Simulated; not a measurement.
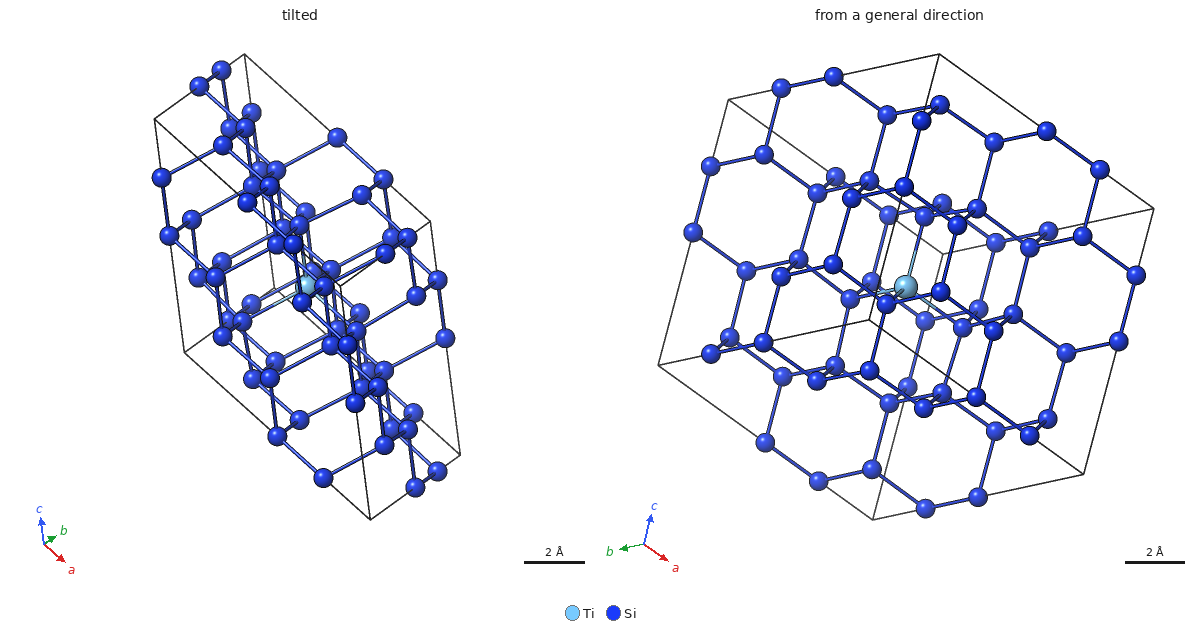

A ball-and-stick picture of a crystal structure, seen slightly off an axis and from a general direction. The frame is the supercell; atoms at its boundary are shown with their periodic copies. The host is Si, in a cell of 32 sites, and the cell is neutral.

### What defect is present?

Titanium on a silicon site (a substitutional impurity). It is bonded to four Si in a tetrahedral arrangement at about 2.5 Å.

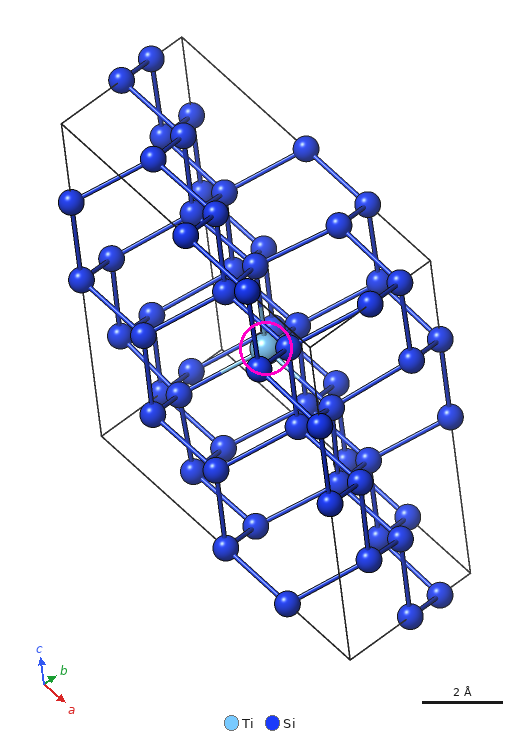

The same cell with a ring at the defect's site.

The atoms were relaxed in the host's cell with the program, DFT PBEsol, scalar-relativistic, plane waves, PAW.

Cost: the PBEsol relaxation behind this (32 atoms in its input) took 16 s on 8 threads of Arm Neoverse V1, with a peak memory of 1 GiB. The machine was shared, and the program was a development build.
